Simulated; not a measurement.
**LaNi: densities and their changes**

Space group Cmcm; computed without spin polarisation. The cell comes from a database of computed structures, not from a measurement.

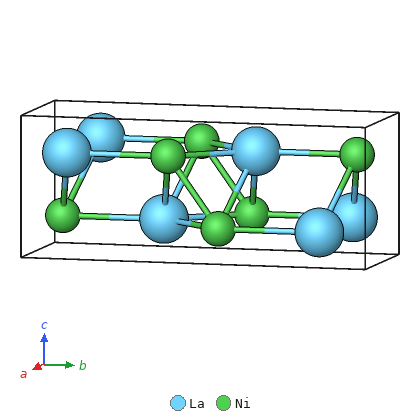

The conventional cell.

```
La Ni
1.0
     3.80996    0.00000    0.00000
     0.00000   10.90427    0.00000
     0.00000    0.00000    4.36346
La Ni
4 4
Direct
  0.00000 0.13346 0.75000
  0.50000 0.63346 0.75000
  0.50000 0.36654 0.25000
  0.00000 0.86654 0.25000
  0.00000 0.42720 0.75000
  0.50000 0.92720 0.75000
  0.50000 0.07280 0.25000
  0.00000 0.57280 0.25000
```

All numbers below come from DFT PBE, scalar-relativistic, plane waves, PAW.

Core electrons are frozen (PAW), so the maps are meaningful between the atoms, not at the nuclei.

## 1. Bonding charge

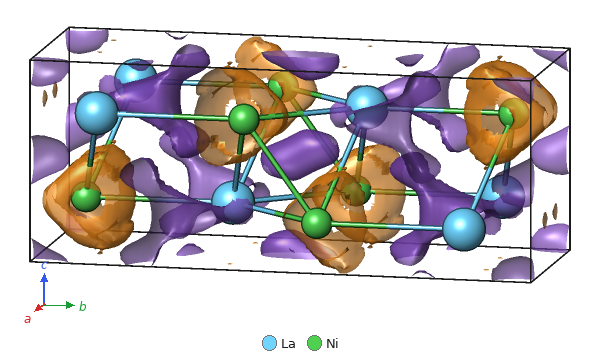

Deformation density (self-consistent density less superposed neutral spherical atoms): orange surfaces at +0.02 and purple ones at −0.02 e/Å³, in the conventional cell seen slightly off an axis (the regions close to the nuclei are left out). Cores are masked to 1.0 Å (La) and 0.8 Å (Ni).

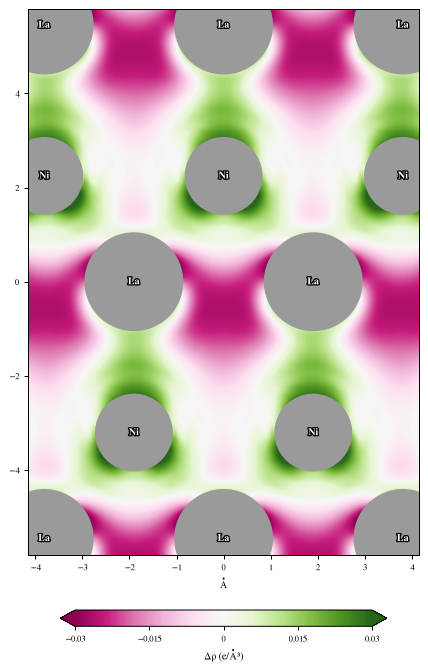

The same field as a map on the (001) plane of the conventional cell, with grey discs over the atomic cores.

> Describe the bonding charge.

Ni–Ni (2.70 Å): Δρ is +0.013 e/Å³ at the midpoint (this contact isn't in the plane drawn).
La–Ni (2.95 Å): Δρ is +0.008 e/Å³ at the midpoint.
Over the whole cell, outside the masked cores, the largest gain lies at the edge of the masked core of Ni, and the largest loss, 0.03 e/Å³, lies 1.4 Å from a lanthanum nucleus.
In all about 0.16 e an atom is rearranged against the free atoms.
Bader charges: La +1.05 and Ni −1.05 e. Among metals such charges hang on how the charge between the atoms is shared out.

## 2. States by energy

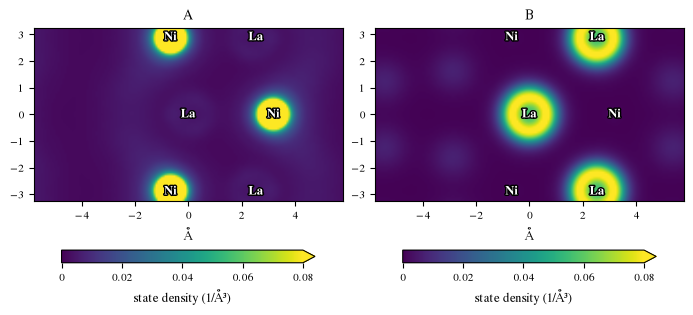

LaNi: densities of the states in two energy windows, on the (101) plane of the conventional cell.

> Match the panels to the energy ranges (zero at the Fermi level): −16.9 to −15.6 eV and −3.4 to −1.7 eV.

Panel A: −3.4 to −1.7 eV, the middle third of the occupied valence band, mainly Ni 3d (70 %) and La 5d (20 %).
Panel B: −16.9 to −15.6 eV, a separate group of bands (semicore or deep states), mainly La 5p (over 95 %).
The characters are Löwdin shares on a minimal set of atomic orbitals.

## 3. Moving an atom

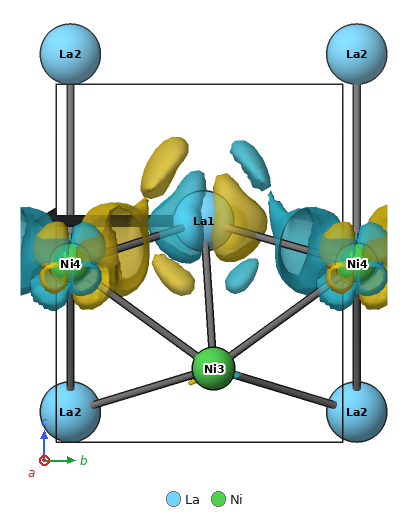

*La1 was moved by 0.15 Å along [0 −1 0] in the axes of the cell drawn (arrow, not to scale). Change of the density less the rigid motion of the neutral atom's own density: yellow surfaces at +0.006 and cyan ones at −0.006 e/Å³, in the cell of the calculation (origin moved) seen along the a axis.*

> Describe the electronic response.

About 0.10 e is rearranged in the cell. Outside the cores the largest gain lies at the edge of the masked core of Ni, and the largest loss lies there too, on other sides.

> What restoring force does the calculation give for this move?

The force on it changes by 0.51 eV/Å along the move, against it: a stiffness of about 3.4 eV/Å² for this sublattice shift.

## 4. Taking out a sublattice

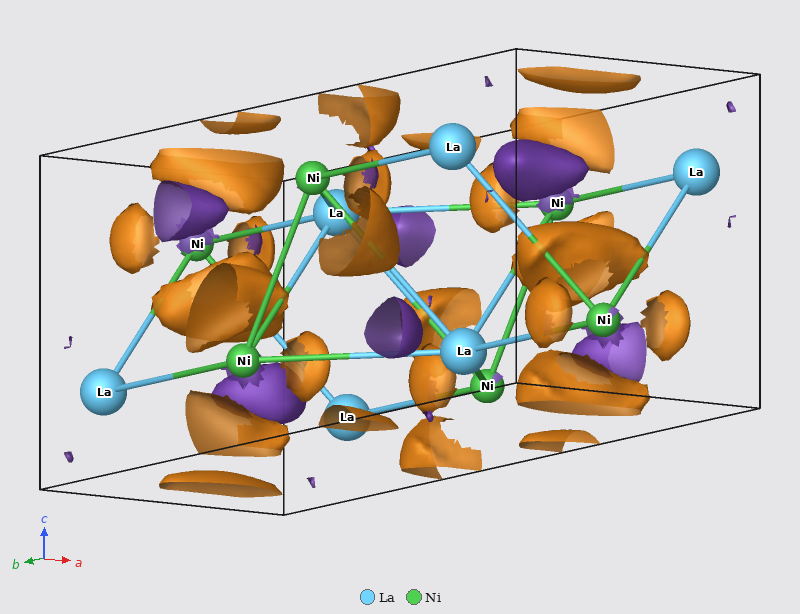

Density of the crystal less the densities of its La sublattice and of the rest (Ni), each computed alone with the atoms in place (the rest with spin, the La sublattice without): orange surfaces at +0.04 and purple ones at −0.04 e/Å³, in the conventional cell seen at an oblique angle (the regions close to the nuclei are left out). Cores are masked to 1.0 Å (La) and 0.8 Å (Ni).

> What does the difference density show?

Over the whole cell, outside the masked cores, the largest gain, 0.11 e/Å³, lies 0.9 Å from a nickel nucleus, and the largest loss, 0.05 e/Å³, lies 2.1 Å from a lanthanum nucleus and 2.7 Å from a nickel one. About 0.5 e is rearranged for each La atom. By Bader's partition La carries +1.05 e, so it gives electrons to the rest. Among metals such charges hang on how the charge between the atoms is shared out.

> What is E(crystal) − E(La sublattice) − E(rest) for each La atom?

E(crystal) − E(La sublattice) − E(rest) is −3.9 eV for each La atom (negative: bound). The references are the frozen sublattices, not the elements, so this isn't a formation energy. A moment in a sublattice run without spin would make it less negative.

Run times: 100 s (base cell), 93 s (state densities), 2.8 min (moved atom), 120 s (the rest) and 38 s (sublattice La), on 1 thread of Arm Neoverse N1 (shared host).
